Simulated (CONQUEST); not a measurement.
**Electronic-structure run, with input and output: SrTl**

System: SrTl (Pm-3m, 2 atoms in the cell).
Method: Kohn-Sham DFT of a periodic cell, AM05, PseudoDojo NC PBE, no spin polarisation (CONQUEST 1.3).

The structure derives from an entry of the Crystallography Open Database. It belongs to a series of runs on one base structure; here: volume scaled by 1.25.

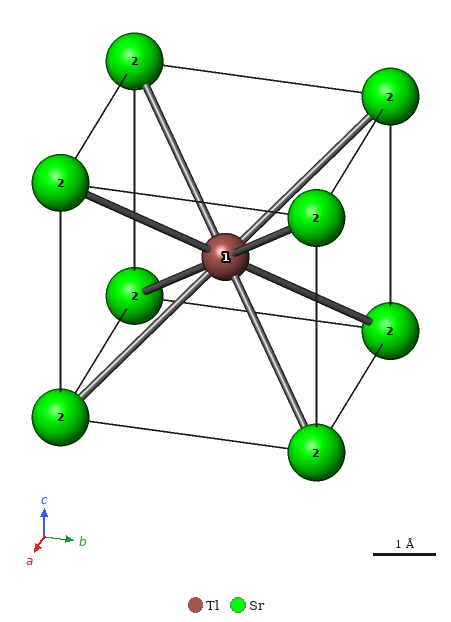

The input geometry (ball-and-stick view of the cell of the calculation, seen at an oblique angle; atoms are numbered from 1 in the order of the input). Near neighbours in the crystal (not all of them lie inside the picture): Tl has 8 Sr at 3.76 Å; Sr has 8 Tl at 3.76 Å.

Input file:
```
IO.Title SrTl
IO.Coordinates coords.dat
IO.FractionalAtomicCoords T
IO.Iprint 2
IO.Iprint_init 1
General.NumberOfSpecies 2
General.PseudopotentialType hamann
General.FunctionalType -120135
General.DifferentFunctional T
AtomMove.TypeOfRun static
AtomMove.FullStress T
Grid.GridCutoff 120
DM.SolutionMethod diagon
Diag.MPMesh F
Diag.kT 0.00183747
minE.SCTolerance 1e-6
SC.MaxIters 100
minE.SelfConsistent F
General.LoadRho T
Diag.KspaceLines T
Diag.NumKptLines 6
Diag.NumKpts 6
IO.writeDOS T
%block ChemicalSpeciesLabel
1 204.380 Tl
2 87.620 Sr
%endblock
%block Diag.KpointLines
0.000000 0.000000 0.000000
0.000000 0.500000 0.000000
0.000000 0.500000 0.000000
0.500000 0.500000 0.000000
0.500000 0.500000 0.000000
0.000000 0.000000 0.000000
0.000000 0.000000 0.000000
0.500000 0.500000 0.500000
0.500000 0.500000 0.500000
0.000000 0.500000 0.000000
0.500000 0.500000 0.000000
0.500000 0.500000 0.500000
%endblock
```

Machine: 1 thread of Intel Xeon (Emerald Rapids), 16 GiB of memory available, shared host.

Run as:
```bash
Conquest (self-consistent run, then this one in the same folder)
```

Output:
```
Simulation cell dimensions:     8.2077 a0 x     8.2077 a0 x     8.2077 a0

      Atomic coordinates (a0)
         Atom         X         Y         Z  Species
            1    4.1039    4.1039    4.1039        1
            2    0.0000    0.0000    0.0000        2

WARNING: matrix size is a prime number      19

WARNING: prime: set block_size_c = block_size_r = 1

    Using
        This calculation includes non-local pseudopotentials,
         with a maximum core radius of     10.09830799

    Job title: SrTl
    Job to be run: static calculation

    Ground state search:
      Support functions represented with PAO basis
      1:1 PAO to SF mapping
      Non-spin-polarised electrons
      Solving for the K matrix using diagonalisation
      Using Fermi-Dirac smearing

    Integration grid size:     48 x   48 x   48

    Integration grid spacing:  0.171 a0 x 0.171 a0 x 0.171 a0

    Number of species:  2
    --------------------------------------------------------
    |   #  mass (au)  Charge (e)  SF Rad (a0)  NSF  Label  |
    --------------------------------------------------------
    |   1    204.380      13.000        8.721   13  Tl     |
    |   2     87.620      10.000       10.431    6  Sr     |
    --------------------------------------------------------

    LibXC version:  6. 2. 2
    Using the GGA functional Armiento & Mattsson 05
    Using the GGA functional Armiento & Mattsson 05

           radial cut-off to be used is taken to be max PAO cut-off radius for this species:    8.398695

           greatest ang. mom. for making density from PAOs:  2

           radial cut-off to be used is taken to be max PAO cut-off radius for this species:   10.098308

           greatest ang. mom. for making density from PAOs:  1
    Minimum blocs/proc is     1728. Maximum blocs/proc is     1728
    set_atom_dens: In set_atomic_density, electrons :      23.000000000000
 matrix_size & matrix_size_padH =           19          19

    Screened ion int: energy:     -69.282390653090 Ha

          Harris-Foulkes Energy            :       -94.648300060001361 Ha
          GroundState Energy (E-(1/2)TS)   :       -94.648354564197376 Ha
          Free Energy (E-TS)               :       -94.648409068393377 Ha
          DFT Total Energy                 :       -94.704364425104217 Ha
          Total number of electrons        :        23.000058846946580
      | Number of electrons      =        23.000059
      |* band energy as 2Tr[K.H] =       -14.821927429477633 Ha
      |  screened ion-ion energy =       -69.282390653090289 Ha
      |  Ha correction           =         0.224579878224789 Ha
      |  XC correction           =       -10.768561855658220 Ha
      | GS Energy as E-(1/2)TS   =       -94.648354564197376 Ha
      | Free Energy as E-TS      =       -94.648409068393377 Ha
      |* Harris-Foulkes energy   =       -94.648300060001361 Ha
      |* DFT total energy        =       -94.704364425104217 Ha
      |  estimated accuracy      =         0.056064365102856 Ha
    get_E_and_F: Change in energy during last step of electronic optimisation:  0.00000E+00

    BIBLIOGRAPHY: Please consider citing the following references in the conquest.bib file

    CONQUEST:         Bowler2002pt, Miyazaki2004, Nakata2020
    Basis:            Bowler2019
    DM:               Bowler:2006xr
    Pseudopotentials: Hamann2013, Bowler2019
    XC references from LibXC:
      R. Armiento and A. E. Mattsson.,  Phys. Rev. B 72, 085108 (2005)
      R. Armiento and A. E. Mattsson.,  Phys. Rev. B 72, 085108 (2005)

    Warnings written to file Conquest_warnings; please check
```

File coords.dat:
```
    8.2077236992     0.0000000000     0.0000000000
    0.0000000000     8.2077236992     0.0000000000
    0.0000000000     0.0000000000     8.2077236992
2
  0.5000000000   0.5000000000   0.5000000000 1 T T T
  0.0000000000   0.0000000000   0.0000000000 2 T T T
```

Summary:

| quantity | value |
| --- | --- |
| outcome | converged |
| space group (tolerance 0.01 Å) | Pm-3m (221) |
| electrons treated | 23 |
| Fermi energy of the self-consistent step | −3.805 eV |
| gap on the band path | 0.00 eV |
| wall time | 3.3 s |
| peak memory | 0.3 GiB |

Notes:

Further notes kept with the run: read_and_write: Functional in input file differs to pseudopotential but proceeding: -120135 101; readDiagInfo: matrix size is a prime number 19; readDiagInfo: prime: set block_size_c = block_size_r = 1. Points of doubt noted for this run: potential of other functional; small atomic basis. Spin–orbit coupling is left out, which matters for Tl.
